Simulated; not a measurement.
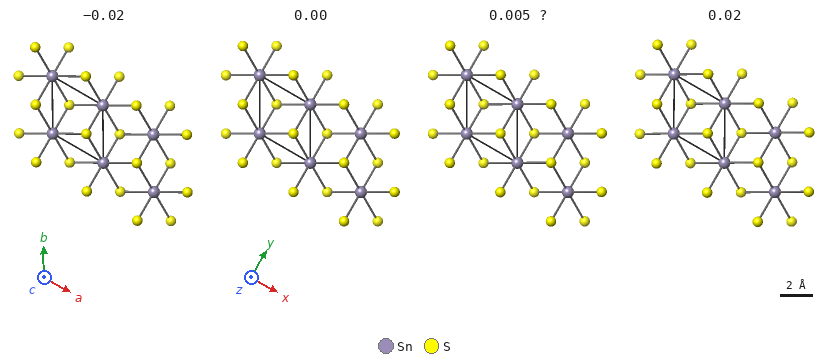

A crystal of SnS2 (P-3m1): the cell is strained along y alone, with the atoms kept at their fractional coordinates. x, y and z are the Cartesian axes of the input. The picture is a ball-and-stick view of the cell of the calculation, repeated 2 × 1 × 1 with one cell outlined, seen along the c axis.

These are results of DFT PBE+D3(BJ), scalar-relativistic, plane waves, PAW, not measurements. (plane-wave cutoff 420 eV; k-point mesh 12 × 12 × 6; occupations gaussian; smearing width 0.05 eV; no spin polarisation). Energies (free energies at the smearing named) are counted from the relaxed crystal.

| strain | E − E(ref) (meV/atom) |
| --- | --- |
| −0.020 | 4.20 |
| −0.010 | 1.02 |
| 0.000 | 0.00 |
| 0.005 | ? |
| 0.015 | 2.21 |
| 0.020 | 3.88 |

Estimate the missing energy from the other rows, and compare with the calculation.

Answer. A straight line between the two neighbours gives 0.74 meV/atom. A cubic through the four nearest rows (−0.010, 0.000, 0.015, 0.020) gives, with Lagrange weights, (−0.1000)(1.02) + (0.7500)(0.00) + (0.6000)(2.21) + (−0.2500)(3.88) = 0.25 meV/atom. The calculation gives 0.26 meV/atom, so the cubic is 0.01 meV/atom too low and the straight line 0.48 meV/atom too high, as the curve bends upwards here.

The whole profile:

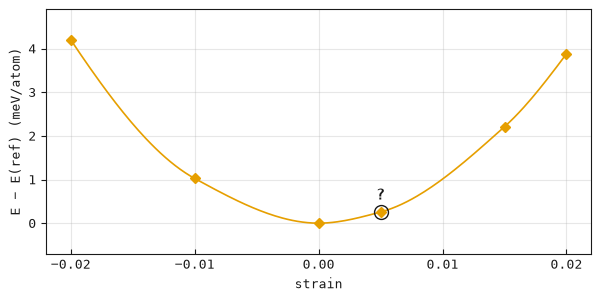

Run times: 6 of the runs behind this (PBE+D3(BJ) single point; inputs of 3 atoms) needed 7.7 to 15 s of wall time each (median 14 s), on one thread of Intel Xeon Platinum 8259CL (Skylake/Cascade Lake). Launch command: `dft run input.yaml --threads 1 --pin off --max-ram 2560MiB --backend cpu --events-out ev --progress --plain --runs-dir out`. The hosts were shared with other jobs. The program was a development build.
